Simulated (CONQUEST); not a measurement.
# Converge calculation, with input and output: Ta

- system: Ta (P-1, 2 atoms in the cell)
- method: Kohn-Sham DFT of a periodic cell, PBE, PseudoDojo NC PBE, no spin polarisation (CONQUEST 1.3)

The structure derives from an entry of the Crystallography Open Database. It belongs to a series of runs on one base structure; here: multisite_range = 12.

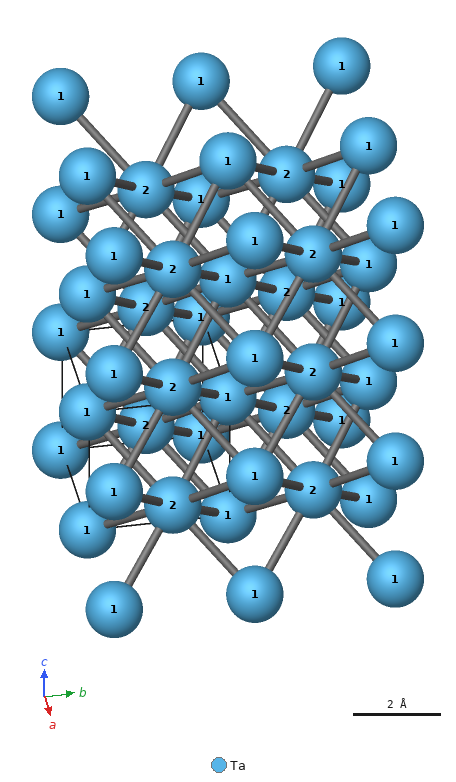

*The structure as given in the input (ball-and-stick view of the cell of the calculation, repeated 2 × 2 × 3, seen at an oblique angle; atoms are numbered from 1 in the order of the input).*

The input
```
IO.Title Ta
IO.Coordinates coords.dat
IO.FractionalAtomicCoords T
IO.Iprint 2
IO.Iprint_init 1
General.NumberOfSpecies 1
General.PseudopotentialType hamann
AtomMove.TypeOfRun static
AtomMove.FullStress T
Grid.GridCutoff 120
DM.SolutionMethod diagon
Diag.MPMesh T
Diag.GammaCentred T
Diag.MPMeshX 6
Diag.MPMeshY 6
Diag.MPMeshZ 6
Diag.kT 0.00183747
minE.SCTolerance 1e-6
Basis.MultisiteSF T
Multisite.LFD T
Multisite.Smear T
SC.MaxIters 100
IO.AtomChargeOutput T
%block ChemicalSpeciesLabel
1 180.950 Ta
%endblock
%block Ta
Atom.NumberOfSupports 10
Atom.MultisiteRange 12
Atom.LFDRange 12
%endblock
```

Machine: 1 thread of Intel Xeon @ 2.90GHz (Ice Lake), 64 GiB of memory available, shared host.

Run as:
```bash
OMP_NUM_THREADS=1 Conquest
```

Log
```
Simulation cell dimensions:     6.2409 a0 x     6.2409 a0 x     6.2409 a0

      Atomic coordinates (a0)
         Atom         X         Y         Z  Species
            1    6.1712    6.1757    6.2154        1
            2    3.1596    3.1091    3.0570        1

         Monkhorst-Pack mesh:   6 x   6 x   6 gamma-centred
        This calculation includes non-local pseudopotentials,
         with a maximum core radius of      7.79231071

    Job title: Ta
    Job to be run: static calculation

    Ground state search:
      Support functions represented with PAO basis
      Multi-site SFs used with local filter diagonalisation
      Non-spin-polarised electrons
      Solving for the K matrix using diagonalisation
      Using Fermi-Dirac smearing

    Integration grid size:     32 x   32 x   32

    Integration grid spacing:  0.195 a0 x 0.195 a0 x 0.195 a0

    Number of species:  1
    --------------------------------------------------------
    |   #  mass (au)  Charge (e)  SF Rad (a0)  NSF  Label  |
    --------------------------------------------------------
    |   1    180.950      13.000       19.792   10  Ta     |
    --------------------------------------------------------

          PAOs are contracted to multi-site support functions
          SCF tolerance:                 0.00000100
          SCF iterations:               100

    The functional used will be GGA PBE96

           radial cut-off to be used is taken to be max PAO cut-off radius for this species:    7.792311

           greatest ang. mom. for making density from PAOs:  2
    Minimum blocs/proc is      512. Maximum blocs/proc is      512
    set_atom_dens: In set_atomic_density, electrons :      26.000000000000
 matrix_size & matrix_size_padH =           20          20
    Init_SFcoeff: Time for making initial multi-site SF coeffficients:        1976.12049100 ms

    Screened ion int: energy:     -89.517847982527 Ha

    new_SC_potl: Starting.  Tolerance:  0.10000E-05

    PulayMixSC: Starting Pulay mixing, A_up =  0.500 A_dn =  0.500
    PulayMixSC: Spin non-polarised calculation.
    Init_SFcoeff: Time for making initial multi-site SF coeffficients:        1975.98796300 ms
          Harris-Foulkes Energy            :      -130.192579476209886 Ha
          GroundState Energy (E-(1/2)TS)   :      -130.193254506740857 Ha
          Free Energy (E-TS)               :      -130.193929537271828 Ha
          DFT Total Energy                 :      -130.173775113244460 Ha
          Total number of electrons        :        25.999999999999922
    PulayMixSC: Pulay iteration     1 residual:              0.27893E-02
    Init_SFcoeff: Time for making initial multi-site SF coeffficients:        1846.61322900 ms
          Harris-Foulkes Energy            :      -130.181288271613852 Ha
          GroundState Energy (E-(1/2)TS)   :      -130.181969107370776 Ha
          Free Energy (E-TS)               :      -130.182649943127728 Ha
          DFT Total Energy                 :      -130.180446518666088 Ha
          Total number of electrons        :        26.000020465630513
    PulayMixSC: Pulay iteration     2 residual:              0.92148E-03
    Init_SFcoeff: Time for making initial multi-site SF coeffficients:        1819.26114500 ms
          Harris-Foulkes Energy            :      -130.180771240996819 Ha
          GroundState Energy (E-(1/2)TS)   :      -130.181458598274133 Ha
          Free Energy (E-TS)               :      -130.182145955551448 Ha
          DFT Total Energy                 :      -130.180773218559978 Ha
          Total number of electrons        :        26.000034291169229
    PulayMixSC: Pulay iteration     3 residual:              0.27222E-03
    Init_SFcoeff: Time for making initial multi-site SF coeffficients:        1738.89977900 ms
          Harris-Foulkes Energy            :      -130.180774421391249 Ha
          GroundState Energy (E-(1/2)TS)   :      -130.181461674891437 Ha
          Free Energy (E-TS)               :      -130.182148928391598 Ha
          DFT Total Energy                 :      -130.180774193272271 Ha
          Total number of electrons        :        26.000041329687580
    PulayMixSC: Pulay iteration     4 residual:              0.10584E-04
    Init_SFcoeff: Time for making initial multi-site SF coeffficients:        1794.22722400 ms
          Harris-Foulkes Energy            :      -130.180774134884928 Ha
          GroundState Energy (E-(1/2)TS)   :      -130.181461484506059 Ha
          Free Energy (E-TS)               :      -130.182148834127219 Ha
          DFT Total Energy                 :      -130.180774115550093 Ha
          Total number of electrons        :        26.000039403330447
    PulayMixSC: Pulay iteration     5 residual:              0.32321E-05
    Init_SFcoeff: Time for making initial multi-site SF coeffficients:        1839.34677800 ms
          Harris-Foulkes Energy            :      -130.180774924689672 Ha
          GroundState Energy (E-(1/2)TS)   :      -130.181462266420027 Ha
          Free Energy (E-TS)               :      -130.182149608150354 Ha
          DFT Total Energy                 :      -130.180774908935604 Ha
          Total number of electrons        :        26.000038417228343
    PulayMixSC: Pulay iteration     6 residual:              0.16543E-05
    Init_SFcoeff: Time for making initial multi-site SF coeffficients:        1810.53004300 ms
          Harris-Foulkes Energy            :      -130.180774864952014 Ha
          GroundState Energy (E-(1/2)TS)   :      -130.181462203920574 Ha
          Free Energy (E-TS)               :      -130.182149542889107 Ha
          DFT Total Energy                 :      -130.180774864911143 Ha
          Total number of electrons        :        26.000038881971147
    PulayMixSC: Pulay iteration     7 residual:              0.19429E-06
    PulayMixSC: Reached SCF tolerance of  0.19429E-06 after      7 iterations
      | Number of electrons      =        26.000039
      |* band energy as 2Tr[K.H] =       -32.235762436569502 Ha
      |  screened ion-ion energy =       -89.517847982527101 Ha
      |  Ha correction           =         0.783990004600062 Ha
      |  XC correction           =        -9.211154627467536 Ha
      | GS Energy as E-(1/2)TS   =      -130.181462203920574 Ha
      | Free Energy as E-TS      =      -130.182149542889107 Ha
      |* Harris-Foulkes energy   =      -130.180774864952014 Ha
      |* DFT total energy        =      -130.180774864911143 Ha
      |  estimated accuracy      =        -0.000000000040870 Ha

    force: Forces on atoms (Ha/a0)
    force:  Atom   X              Y              Z
    force:     1   0.0108280935   0.0054630682  -0.0039807586
    force:     2  -0.0108643393  -0.0054515387   0.0038334834

    force: Maximum force :        0.01086434(Ha/a0) on atom         2 in x direction
    force: Force Residual:        0.01275515 Ha/a0
    force: Total stress:         -3.27635065    -0.15662234     0.11030593 GPa
                            -0.15660240    -4.04580141     0.04431510
                             0.11031491     0.04432639    -4.04052953
    force: Average pressure:      3.78756053 GPa

    force: Finished force
    get_E_and_F: Change in energy during last step of electronic optimisation:  0.59738E-07

    BIBLIOGRAPHY: Please consider citing the following references in the conquest.bib file

    CONQUEST:         Bowler2002pt, Miyazaki2004, Nakata2020
    Basis:            Bowler2019, Nakata2014, Nakata2015
    DM:               Bowler:2006xr
    Pseudopotentials: Hamann2013, Bowler2019
    XC functional:    Perdew1996
```

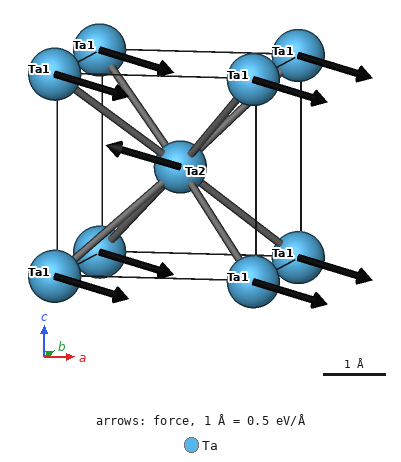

*Forces on the atoms as black arrows (ball-and-stick view of the cell of the calculation, seen slightly off an axis; atoms are numbered from 1 in the order of the input).*

The largest act on Ta1, Ta2 (0.66 eV/Å). The geometry is not a stationary point of this energy.

Results in brief

| quantity | value |
| --- | --- |
| outcome | converged |
| space group (tolerance 0.01 Å) | P-1 (2) |
| electrons treated | 26 |
| free energy | −3542.4368 eV |
| Fermi energy of the self-consistent step | −7.139 eV |
| gap on the k-point mesh | none (metallic) |
| pressure | 3.79 GPa |
| largest force (length of the vector) | 0.656 eV/Å |
| wall time | 3.2 min |
| peak memory | 0.56 GiB |

Remarks

Spin–orbit coupling is left out, which matters for Ta.
